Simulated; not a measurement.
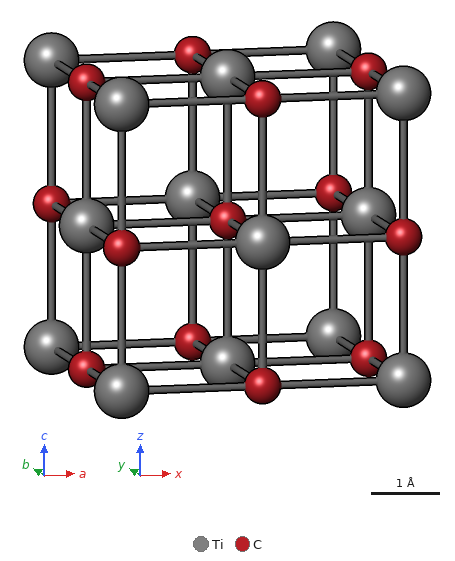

A crystal of TiC (Fm-3m): the cell is strained equally along x and y and separately along z, with the atoms kept at their fractional coordinates. x, y and z are the Cartesian axes of the input. The picture shows the reference cell. Style: ball-and-stick. Shown: the conventional cell (4 times the calculation's cell), slightly off an axis. Lengths and directions refer to the drawn axes.

Theory: DFT r2SCAN, scalar-relativistic, plane waves, PAW. Set-up: plane-wave cutoff 500 eV; k-point mesh 18 × 18 × 18; occupations gaussian; smearing width 0.15 eV; no spin polarisation. Energies (free energies at the smearing named) are counted from the cell as listed in its source, which wasn't relaxed.

```
CELL_PARAMETERS angstrom
0.00000 2.16400 2.16400
2.16400 0.00000 2.16400
2.16400 2.16400 0.00000
ATOMIC_POSITIONS crystal
Ti 0.00000 0.00000 0.00000
C 0.50000 0.50000 0.50000
```

What energies does the calculation give on a grid with rows −0.030, −0.015, 0.000, 0.015, 0.030 and columns −0.030, −0.015, 0.000, 0.015, 0.030 (strain along x and y; strain along z)?

Answer. Rows: strain along x and y; columns: strain along z; values in meV/atom.

|  | −0.030 | −0.015 | 0.000 | 0.015 | 0.030 |
| --- | --- | --- | --- | --- | --- |
| −0.030 | 73.4 | 52.8 | 41.3 | 37.5 | 40.3 |
| −0.015 | 34.2 | 17.5 | 9.8 | 9.7 | 16.1 |
| 0.000 | 16.8 | 4.0 | 0.0 | 3.6 | 13.5 |
| 0.015 | 18.4 | 9.3 | 9.0 | 16.2 | 29.6 |
| 0.030 | 36.2 | 30.8 | 34.1 | 44.8 | 61.7 |

In pairs of (strain along x and y; strain along z): the lowest computed point lies at (0.000, 0.000) (0.0 meV/atom), the highest at (−0.030, −0.030) (73.4 meV/atom). The valley is tilted: raising the in-plane strain is made harder by raising the strain along z. Over the ranges scanned the energy rises more along the first axis, the in-plane strain. The pressure runs from −19.5 GPa at (0.030, 0.030) to 28.7 GPa at (−0.030, −0.030).

As a map, interpolated between the computed points (dots):

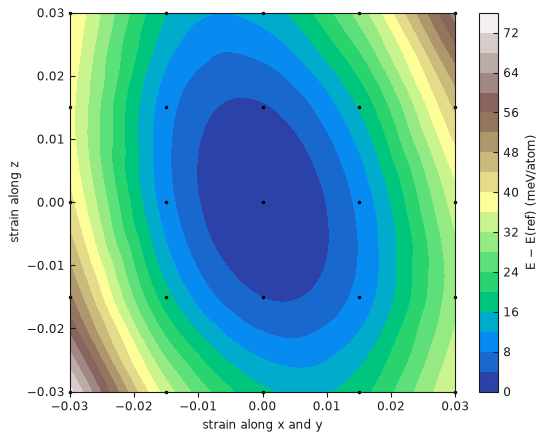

Run times: 25 of the runs behind this (r2SCAN single point; inputs of 2 atoms) took 6.2 to 20 s of wall time each (median 14 s), on one thread of AMD EPYC 7R43 (Zen 3) or Intel Xeon at 2.5 GHz (Skylake/Cascade Lake). Launch command: `dft run input.yaml --threads 1 --pin off --max-ram 2560MiB --backend cpu --events-out ev --progress --plain --runs-dir out`. The hosts were shared, and the program was a development build.
